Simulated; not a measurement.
## Energy of BAs along a strain of the cell

System: BAs (I-4m2, 2 atoms in the cell).
Method: DFT LDA, scalar-relativistic, plane waves, PAW, no spin polarisation.

The 9 runs differ only in the geometry, by a strain of the cell at fixed fractional positions. Against run 5, the strain is εxx = η. The structure derives from an entry of the Crystallography Open Database.

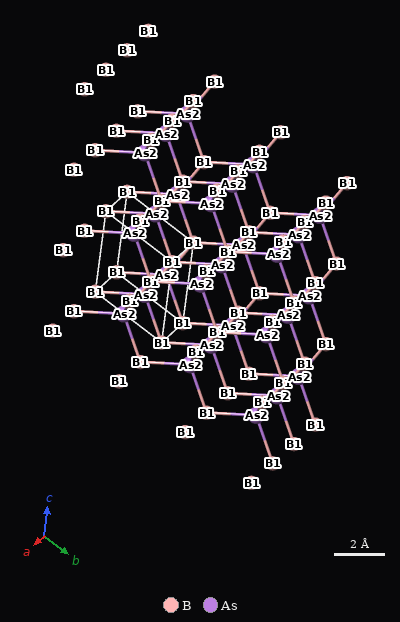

Figure 1. The structure of run 5 (ball-and-stick view of the reduced cell, repeated 3 × 3 × 3, seen slightly off an axis; atoms are numbered from 1 in the order of the input).

**Input of run 5**
```yaml
crystal:
  lattice:
    - [0.0, 2.3885, 2.3885]
    - [2.412385, 0.0, 2.3885]
    - [2.412385, 2.3885, 0.0]
  atoms:
    - { symbol: B, position: [0.0, 0.0, 0.0] }
    - { symbol: As, position: [0.75, 0.75, 0.75] }
basis:
  ecutwfc: 420
kpoints:
  mp_grid: { grid: [10, 10, 10] }
hamiltonian:
  xc: lda
scf:
  occupations: { method: fermi_dirac, width: 0.2 }
output:
  forces: true
  stress: true
  eigenvalues: true
```

Command:
```bash
dft run input.yaml --threads 1 --pin off --max-ram 2560MiB --backend cpu --events-out ev --progress --plain --runs-dir out
```

Run 3 differs from it as follows:
```diff
-    - [2.412385, 0.0, 2.3885]
-    - [2.412385, 2.3885, 0.0]
+    - [2.34073, 0.0, 2.3885]
+    - [2.34073, 2.3885, 0.0]
```

**Results, with one run withheld**

```tsv
run	strain parameter η (%)	free energy per atom, from the lowest run given (meV)	pressure (GPa)	gap on the mesh (eV)
1	−4.9505	7.55	1.86	0.48
2	−3.9604	2.63	0.30	0.64
3	−2.9703	?	?	?
4	−1.9802	0.00	−2.59	0.97
5	0.0000	6.67	−5.21	1.06
6	0.9901	13.37	−6.42	1.00
7	1.9802	22.23	−7.56	0.94
8	2.4752	27.46	−8.11	0.91
9	2.9703	33.21	−8.65	0.88
```

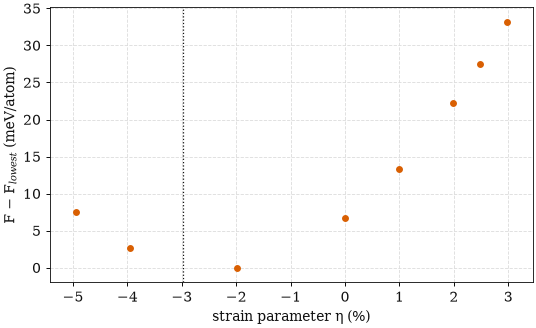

Figure 2. Free energy per atom of the runs given; the dotted line marks run 3.

Estimate the energy of run 3 from the others.

A cubic polynomial in the coordinate, fitted to the 8 runs given, misses them by under 0.01 meV per atom. With x = η + 0.3094, it reads F = 5.0347 + 4.9435 x + 1.1411 x² − 0.0088078 x³ (meV per atom). At run 3 it gives 0.13 meV per atom, and the run itself gives 0.13. The fit has its minimum at η = −2.4238 %. The gap on the mesh lies between 0.48 eV (run 1) and 1.06 eV (run 5); run 3 has 0.81 eV. These are gaps of this functional on this mesh, which can miss the band edges; they aren't the measured gap.

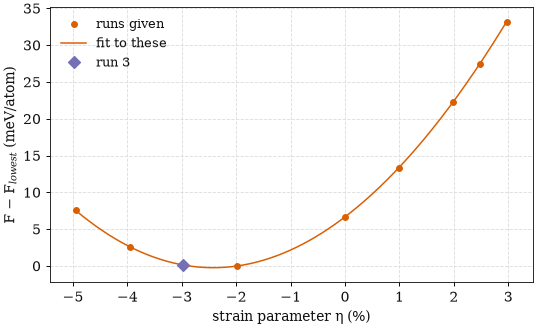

Figure 3. The fit and the withheld run.

**Output, shortened to warnings, some set-up lines, iterations and results (run 3)**
```
Basis set: ecut = 420 eV, 531 PW (Γ)
Symmetry: 8 space group operations
k-points: 102 of 1000 (time reversal used)
Initial density: superposition of atomic densities (neutral atoms: chi_scale 0, normalization atom), corrected by the library's trained network
[...]
SCF iter   1: F=—  HF=-4923.528621 eV  |F-HF|=—  |Δ(HF+E_count)|=         —  Δρ=7.23e-3  dr2=1.38e-2  ethr=1.77e-3  ⟨swp⟩=5.0  Hψ=7114  notcnv=0
SCF iter   2: F=—  HF=-4923.524274 eV  |F-HF|=—  |Δ(HF+E_count)|=   4.35e-3  Δρ=2.16e-3  dr2=6.89e-4  ethr=7.69e-5  ⟨swp⟩=1.2  Hψ=2177  notcnv=0
SCF iter   3: F=—  HF=-4923.523962 eV  |F-HF|=—  |Δ(HF+E_count)|=   3.12e-4  Δρ=1.05e-3  dr2=1.23e-4  ethr=3.83e-6  ⟨swp⟩=2.0  Hψ=2235  notcnv=0
SCF iter   4: F=—  HF=-4923.523939 eV  |F-HF|=—  |Δ(HF+E_count)|=   2.23e-5  Δρ=3.96e-4  dr2=1.62e-5  ethr=6.81e-7  ⟨swp⟩=1.0  Hψ=1326  notcnv=0
SCF iter   5: F=—  HF=-4923.523936 eV  |F-HF|=—  |Δ(HF+E_count)|=   3.89e-6  Δρ=7.35e-5  dr2=5.79e-7  ethr=8.99e-8  ⟨swp⟩=2.2  Hψ=2121  notcnv=0
SCF iter   6: F=-4923.523936 eV  HF=-4923.523936 eV  |F-HF|=4.18e-11  |Δ(HF+E_count)|=   4.54e-8  Δρ=6.31e-6  dr2=3.65e-9  ethr=5.56e-10  ⟨swp⟩=4.8  Hψ=5314  notcnv=0
SCF 1 converged in 6 iterations: F = -4923.523936 eV  dr2 = 3.65e-9
SCF converged after 6 iterations
Free energy (F): -4923.523936 eV
Harris-Foulkes:  -4923.523936 eV  (|F-HF|=4.18e-11)
Internal energy: -4923.520463 eV  (E = F + TS)
E sigma→0 (E₀):  -4923.522199 eV
Entropy (-TS):   -0.003472 eV (-1.736 meV/atom)
Fermi energy:    11.658054 eV
--- Per-component energies (eV) ---
  E_band       = -211.365579
  E_kinetic    = 153.491120
  E_local      = -1685.168089  (includes V_loc(G=0)·N_el)
  E_nonlocal   = -651.932390
  E_hartree    = 934.692802
  E_xc         = -111.399792
  E_vxc        = -118.329858  (∫ρ·V_xc dr)
  E_paw        = -1827.848841  (= ΣΔE_a)
  E_vpaw       = 221.188077  (= ΣTr[D̂ρ^β])
  E_aug_tail   = 0.000007  (compensation charges beyond the density's cutoff)
  E_ewald      = -1737.476345
  E_core_change = 2.121064  (= ΣΔE_core)
  E_smearing   = -0.003472  (= −TS)
  E_closure    = -0.000000  (closes the sum)
  Σ components = -4923.523936   (vs F -4923.523936, Δ=0.00e0)
--- Forces (eV/Å), atoms counted from 1 ---
  atom   1  B      0.00000000     0.00000000    -0.00000000
  atom   2  As     0.00000000     0.00000000    -0.00000000
  max |Σ_I F_I| component: 2.32e-16 eV/Å
--- Stress (GPa, compression-positive) ---
        1.537939       0.000000       0.000000
        0.000000      -2.537543      -0.000000
        0.000000      -0.000000      -2.537543
  P = ⅓ Tr σ = -1.1790 GPa (-11.790 kbar)
```

Run times: 9 timed runs behind this (LDA single point; inputs of 2 atoms) needed 2.6 to 5 s of wall time each (median 3.2 s), on one thread of Intel Xeon at 2.7 GHz. The hosts were shared, so the times are rough. The program was a development build.
